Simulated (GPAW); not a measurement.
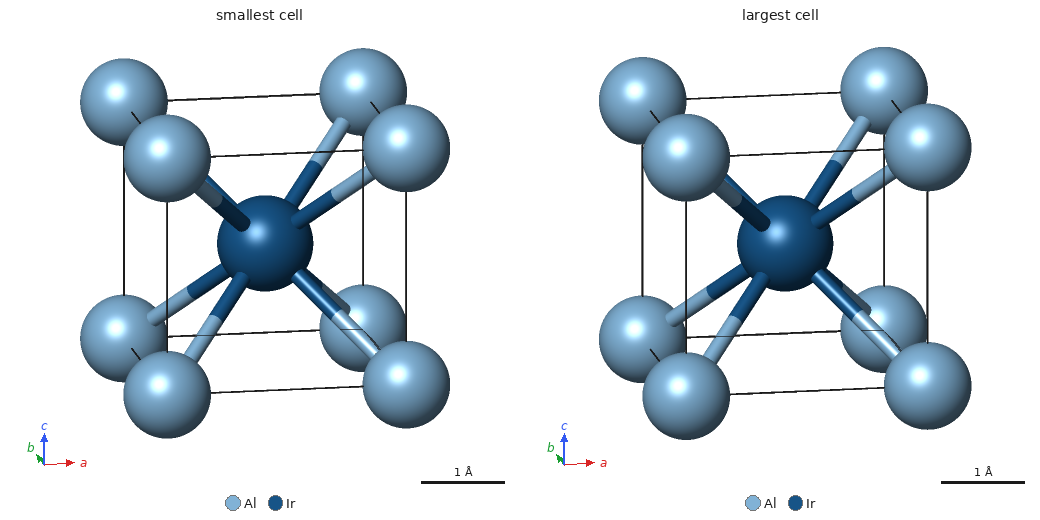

AlIr, caesium chloride (CsCl, B2) type, space group Pm-3m (No. 221), relaxed (cell and atoms, zero pressure) with five choices of dispersion term on top of PBEsol; the smallest and the largest of the relaxed conventional cells are drawn to one scale (sticks follow a distance rule). The start was a structure listed in the Materials Project. It needn't be the stable form of this composition.

Alike in all runs: GPAW 26.7.0; functional PBEsol; potentials PAW data sets generated in the run's folder for this functional; cutoff 600 eV; k mesh 9 × 9 × 9 on the run's cell of 2 atoms; occupations fermi-dirac, width 0.05 eV; no spin polarisation; no spin-orbit coupling. All runs are metallic.

```tsv
level	volume (Å³/atom)	a (Å)
D3(BJ)-ATM	13.10	2.970
D3	13.05	2.966
D4	13.15	2.974
none	13.38	2.991
D3(BJ)	?	?
```

**Fill in the row of D3(BJ).**

Volume 13.02 Å³/atom; a 2.964 Å. That is the smallest volume of all.

**Order the levels by the relaxed volume, smallest first.**

D3(BJ) (13.02 Å³/atom), D3 (13.05 Å³/atom), D3(BJ)-ATM (13.10 Å³/atom), D4 (13.15 Å³/atom), none (13.38 Å³/atom). Rows within a few tenths of a per cent can't be told apart.

Caveat: later steps reuse the first step's grids; pairwise dispersion terms can overbind metals strongly; spin-orbit coupling is left out, which matters for Ir, if less for volumes and forces than for levels.

Time and hardware: 5 timed runs behind this (inputs of 2 atoms) took 28 to 33 s of wall time each (median 29 s), on one thread of Arm Neoverse V2. For example: PBEsol cell relaxation, 28 s; PBEsol+D3(BJ) cell relaxation, 29 s; PBEsol+D3 cell relaxation, 29 s; PBEsol+D4 cell relaxation, 33 s. The times give a sense of scale, and aren't a controlled comparison. The hosts were shared with other jobs.
